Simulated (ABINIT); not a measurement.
# BeS: single-point calculation

System: BeS (F-43m, 2 atoms in the cell).
Method: Kohn-Sham DFT of a periodic cell, PBE, PseudoDojo NC SR PBE v0.4.1 standard, no spin polarisation (ABINIT 10.8.3).

The structure derives from an entry of the Crystallography Open Database.

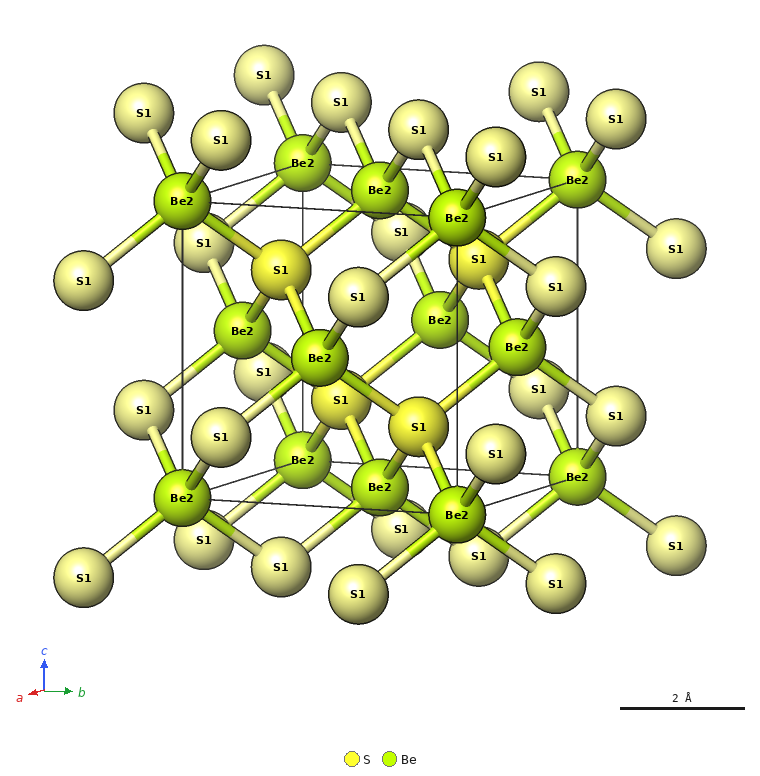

Figure 1. The structure (ball-and-stick view of the cell 4 times as large as that of the calculation, set on its symmetry axes, seen slightly off an axis; neighbours outside the cell are drawn fainter; atoms are numbered from 1 in the order of the input). Near neighbours in the crystal (not all of them lie inside the picture): S has 4 Be at 2.10 Å; Be has 4 S at 2.10 Å.

Input file:
```
# Pseudopotentials
pp_dirpath "./"
pseudos "S.upf, Be.upf"

# Structure
acell 3*1.0 Angstrom
rprim
     0.0000000000     2.4250000000     2.4250000000
     2.4250000000     0.0000000000     2.4250000000
     2.4250000000     2.4250000000     0.0000000000
ntypat 2
znucl 16 4
natom 2
typat 1 2
xcart
     6.8738787783     6.8738787783     6.8738787783
     0.0000000000     0.0000000000     0.0000000000

# Plane-wave basis
ecut 35.0

# k points
kptopt 1
ngkpt 7 7 7
nshiftk 1
shiftk 0.0 0.0 0.0

# Exchange and correlation
ixc 11

# Bands and occupations
nband 9
occopt 3
tsmear 0.05 eV

# SCF cycle
nstep 100
tolvrs 1.0e-10

# Output
iomode 3
prtwf 0
prtden 0
prteig 0
prtebands 0
```

Machine: 4 threads of Arm Neoverse V2, 24 GiB of memory available, shared host.

Command:
```bash
mpirun --bind-to none -np 4 abinit run.abi > log 2>&1
```

What the program printed:
```
.Version 10.8.3 of ABINIT
 Symmetries : space group F-4 3 m (#216); Bravais cF (face-center cubic)
================================================================================
 Values of the parameters that define the memory need of the present run
     intxc =       0    ionmov =       0      iscf =       7    lmnmax =       6
     lnmax =       6     mgfft =      36  mpssoang =       3    mqgrid =    3001
     natom =       2  nloc_mem =       1    nspden =       1   nspinor =       1
    nsppol =       1      nsym =      24    n1xccc =    2501    ntypat =       2
    occopt =       3   xclevel =       2
       mpw =        1922          nfft =       46656          nkpt =          20
================================================================================
================================================================================

--------------------------------------------------------------------------------
------------- Echo of variables that govern the present computation ------------
--------------------------------------------------------------------------------
 -outvars: echo values of preprocessed input variables --------
            acell      1.8897261259E+00  1.8897261259E+00  1.8897261259E+00 Bohr
              amu      3.20660000E+01  9.01218200E+00
             ecut      3.50000000E+01 Hartree
              ixc          11
         kptrlatt        7    0    0      0    7    0      0    0    7
          kptrlen      4.53652855E+01
            natom           2
            nband           9
            ngfft          36      36      36
             nkpt          20
            nstep         100
             nsym          24
           ntypat           2
           occopt           3
           prtden           0
        prtebands           0
           prteig           0
            prtwf           0
            rprim      0.0000000000E+00  2.4250000000E+00  2.4250000000E+00
                       2.4250000000E+00  0.0000000000E+00  2.4250000000E+00
                       2.4250000000E+00  2.4250000000E+00  0.0000000000E+00
          spgroup         216
           tolvrs      1.00000000E-10
           tsmear      1.83746611E-03 Hartree
            typat      1  2
           xangst      3.6374999975E+00  3.6374999975E+00  3.6374999975E+00
                      -2.4816072308E-09 -2.4816072308E-09 -2.4816072308E-09
            xcart      6.8738787783E+00  6.8738787783E+00  6.8738787783E+00
                      -4.6895580183E-09 -4.6895580183E-09 -4.6895580183E-09
             xred      7.4999999949E-01  7.4999999949E-01  7.4999999949E-01
                      -5.1167159398E-10 -5.1167159398E-10 -5.1167159398E-10
            znucl       16.00000    4.00000

================================================================================

 chkinp: Checking input parameters for consistency.

================================================================================
== DATASET  1 ==================================================================

--- !DatasetInfo
iteration_state: {dtset: 1, }
dimensions: {natom: 2, nkpt: 20, mband: 9, nsppol: 1, nspinor: 1, nspden: 1, mpw: 1922, }
cutoff_energies: {ecut:  35.0, pawecutdg:  -1.0, }
electrons: {nelect:   1.00000000E+01, charge:   0.00000000E+00, occopt:   3.00000000E+00, tsmear:   1.83746611E-03, }
meta: {optdriver: 0, ionmov: 0, optcell: 0, iscf: 7, paral_kgb: 0, }
...

 Exchange-correlation functional for the present dataset will be:
  GGA: Perdew-Burke-Ernzerhof functional - ixc=11
  J.P.Perdew, K.Burke, M.Ernzerhof, PRL 77, 3865 (1996)

 Real(R)+Recip(G) space primitive vectors, cartesian coordinates (Bohr,Bohr^-1):
 R(1)=  0.0000000  4.5825859  4.5825859  G(1)= -0.1091087  0.1091087  0.1091087
 R(2)=  4.5825859  0.0000000  4.5825859  G(2)=  0.1091087 -0.1091087  0.1091087
 R(3)=  4.5825859  4.5825859  0.0000000  G(3)=  0.1091087  0.1091087 -0.1091087
 Unit cell volume ucvol=  1.9246946E+02 bohr^3
 Angles (23,13,12)=  6.00000000E+01  6.00000000E+01  6.00000000E+01 degrees

 getcut: wavevector=  0.0000  0.0000  0.0000  ngfft=  36  36  36
         ecut(hartree)=     35.000   => boxcut(ratio)=   2.08582

--- Pseudopotential description ------------------------------------------------
- pspini: atom type   1  psp file is ./S.upf
12 -101130 2 -1 1146                          pspcod,pspxc,lmax,lloc,mmax
     nproj     2     2     2

- pspini: atom type   2  psp file is ./Be.upf
12 -101130 1 -1 1358                          pspcod,pspxc,lmax,lloc,mmax
     nproj     2     2     0

   1.21159927E+02                                ecore*ucvol(ha*bohr**3)
--------------------------------------------------------------------------------

================================================================================

--- !BeginCycle
iteration_state: {dtset: 1, }
solver: {iscf: 7, nstep: 100, nline: 4, wfoptalg: 0, }
tolerances: {tolvrs: 1.00E-10, }
...

     iter   Etot(hartree)      deltaE(h)  residm     vres2
 ETOT  1  -25.053693914952    -2.505E+01 6.343E-02 1.916E+01
 ETOT  2  -25.068867598168    -1.517E-02 1.170E-03 1.817E+00
 ETOT  3  -25.069134952906    -2.674E-04 1.112E-04 7.293E-02
 ETOT  4  -25.069143004589    -8.052E-06 1.964E-05 1.291E-03
 ETOT  5  -25.069143087765    -8.318E-08 2.744E-06 4.807E-05
 ETOT  6  -25.069143089764    -1.999E-09 5.042E-07 6.319E-07
 ETOT  7  -25.069143089790    -2.619E-11 7.887E-08 5.285E-09
 ETOT  8  -25.069143089790    -1.208E-13 1.438E-08 1.651E-10
 ETOT  9  -25.069143089790    -2.842E-14 2.314E-09 8.400E-12

 At SCF step    9       vres2   =  8.40E-12 < tolvrs=  1.00E-10 =>converged.

 Cartesian components of stress tensor (hartree/bohr^3)
  sigma(1 1)= -5.40079464E-06  sigma(3 2)=  0.00000000E+00
  sigma(2 2)= -5.40079464E-06  sigma(3 1)=  0.00000000E+00
  sigma(3 3)= -5.40079464E-06  sigma(2 1)=  0.00000000E+00

--- !ResultsGS
iteration_state: {dtset: 1, }
comment   : Summary of ground state results
lattice_vectors:
- [  0.0000000,   4.5825859,   4.5825859, ]
- [  4.5825859,   0.0000000,   4.5825859, ]
- [  4.5825859,   4.5825859,   0.0000000, ]
lattice_lengths: [   6.48076,    6.48076,    6.48076, ]
lattice_angles: [ 60.000,  60.000,  60.000, ] # degrees, (23, 13, 12)
lattice_volume:   1.9246946E+02
convergence: {deltae: -2.842E-14, res2:  8.400E-12, residm:  2.314E-09, diffor: null, }
etotal    :  -2.50691431E+01
entropy   :   0.00000000E+00
fermie    :   2.00011675E-01
cartesian_stress_tensor: # hartree/bohr^3
- [ -5.40079464E-06,   0.00000000E+00,   0.00000000E+00, ]
- [  0.00000000E+00,  -5.40079464E-06,   0.00000000E+00, ]
- [  0.00000000E+00,   0.00000000E+00,  -5.40079464E-06, ]
pressure_GPa:   1.5890E-01
xred      :
- [  7.5000E-01,   7.5000E-01,   7.5000E-01,  S]
- [ -5.1167E-10,  -5.1167E-10,  -5.1167E-10, Be]
cartesian_forces: # hartree/bohr
- [ -4.70065646E-28,  -4.70065646E-28,   1.41019694E-27, ]
- [  4.70065646E-28,   4.70065646E-28,  -1.41019694E-27, ]
force_length_stats: {min:   1.55903137E-27, max:   1.55903137E-27, mean:   1.55903137E-27, }
...

 Integrated electronic density in atomic spheres:
 ------------------------------------------------
 Atom  Sphere_radius  Integrated_density
    1        2.00000          4.04110340
    2        2.00000          3.18960277
================================================================================

 ----iterations are completed or convergence reached----

 Mean square residual over all n,k,spin=   15.859E-12; max=  23.137E-10
 reduced coordinates (array xred) for    2 atoms
       0.749999999488      0.749999999488      0.749999999488
      -0.000000000512     -0.000000000512     -0.000000000512
 rms dE/dt=  6.0928E-27; max dE/dt=  8.6165E-27; dE/dt below (all hartree)
    1      -0.000000000000     -0.000000000000      0.000000000000
    2       0.000000000000      0.000000000000      0.000000000000

 cartesian coordinates (angstrom) at end:
    1      3.63749999751839     3.63749999751839     3.63749999751839
    2     -0.00000000248161    -0.00000000248161    -0.00000000248161

 cartesian forces (hartree/bohr) at end:
    1     -0.00000000000000    -0.00000000000000     0.00000000000000
    2      0.00000000000000     0.00000000000000    -0.00000000000000
 frms,max,avg= 9.0010718E-28 1.4101969E-27   0.000E+00  0.000E+00  0.000E+00 h/b

 cartesian forces (eV/Angstrom) at end:
    1     -0.00000000000000    -0.00000000000000     0.00000000000000
    2      0.00000000000000     0.00000000000000    -0.00000000000000
 frms,max,avg= 4.6285372E-26 7.2515242E-26   0.000E+00  0.000E+00  0.000E+00 e/A
 length scales=  1.889726125908  1.889726125908  1.889726125908 bohr
              =  1.000000000000  1.000000000000  1.000000000000 angstroms
 Fermi (or HOMO) energy (hartree) =   0.20001   Average Vxc (hartree)=  -0.36590
 Eigenvalues (hartree) for nkpt=  20  k points:
 kpt#   1, nband=  9, wtk=  0.00292, kpt=  0.0000  0.0000  0.0000 (reduced coord)
  -3.49697   -0.36254    0.14047    0.14047    0.14047    0.34857    0.34857    0.34857
   0.35700
      occupation numbers for kpt#   1
   2.00000    2.00000    2.00000    2.00000    2.00000    0.00000    0.00000    0.00000
   0.00000
 prteigrs : prtvol=0 or 1, do not print more k-points.

--- !EnergyTerms
iteration_state     : {dtset: 1, }
comment             : Components of total free energy in Hartree
kinetic             :  1.25739162236559E+01
hartree             :  3.78587397594223E+00
xc                  : -5.64068751804181E+00
Ewald energy        : -1.51064138871186E+01
psp_core            :  6.29502088146515E-01
local_psp           : -1.39678101019286E+01
non_local_psp       : -7.34352387044607E+00
internal            : -2.50691430897904E+01
'-kT*entropy'       :  7.83294257490863E-16
total_energy        : -2.50691430897904E+01
total_energy_eV     : -6.82166135472052E+02
band_energy         : -7.38427723376369E+00
...

 Cartesian components of stress tensor (hartree/bohr^3)
  sigma(1 1)= -5.40079464E-06  sigma(3 2)=  0.00000000E+00
  sigma(2 2)= -5.40079464E-06  sigma(3 1)=  0.00000000E+00
  sigma(3 3)= -5.40079464E-06  sigma(2 1)=  0.00000000E+00

-Cartesian components of stress tensor (GPa)         [Pressure=  1.5890E-01 GPa]
- sigma(1 1)= -1.58896864E-01  sigma(3 2)=  0.00000000E+00
- sigma(2 2)= -1.58896864E-01  sigma(3 1)=  0.00000000E+00
- sigma(3 3)= -1.58896864E-01  sigma(2 1)=  0.00000000E+00

== END DATASET(S) ==============================================================
================================================================================

 -outvars: echo values of variables after computation  --------
            acell      1.8897261259E+00  1.8897261259E+00  1.8897261259E+00 Bohr
           etotal     -2.5069143090E+01
            fcart     -4.7006564558E-28 -4.7006564558E-28  1.4101969367E-27
                       4.7006564558E-28  4.7006564558E-28 -1.4101969367E-27
            rprim      0.0000000000E+00  2.4250000000E+00  2.4250000000E+00
                       2.4250000000E+00  0.0000000000E+00  2.4250000000E+00
                       2.4250000000E+00  2.4250000000E+00  0.0000000000E+00
           strten     -5.4007946378E-06 -5.4007946378E-06 -5.4007946378E-06
                       0.0000000000E+00  0.0000000000E+00  0.0000000000E+00
           xangst      3.6374999975E+00  3.6374999975E+00  3.6374999975E+00
                      -2.4816072308E-09 -2.4816072308E-09 -2.4816072308E-09
             xred      7.4999999949E-01  7.4999999949E-01  7.4999999949E-01
                      -5.1167159398E-10 -5.1167159398E-10 -5.1167159398E-10
 Calculation completed.
```

Summary:

```json
{"quantity": "outcome", "value": "converged"}
{"quantity": "space group (tolerance 0.01 Å)", "value": "F-43m (216)"}
{"quantity": "electrons treated", "value": "10"}
{"quantity": "free energy", "value": "−682.1661 eV"}
{"quantity": "Fermi energy", "value": "5.443 eV"}
{"quantity": "gap on the k-point mesh", "value": "3.27 eV"}
{"quantity": "pressure", "value": "0.16 GPa"}
{"quantity": "largest force (length of the vector)", "value": "under 0.001 eV/Å"}
{"quantity": "wall time", "value": "3 s (CPU time 12 s)"}
{"quantity": "peak memory", "value": "0.24 GiB"}
```

Notes:

Points of doubt noted for this run: cutoff too low for stress.
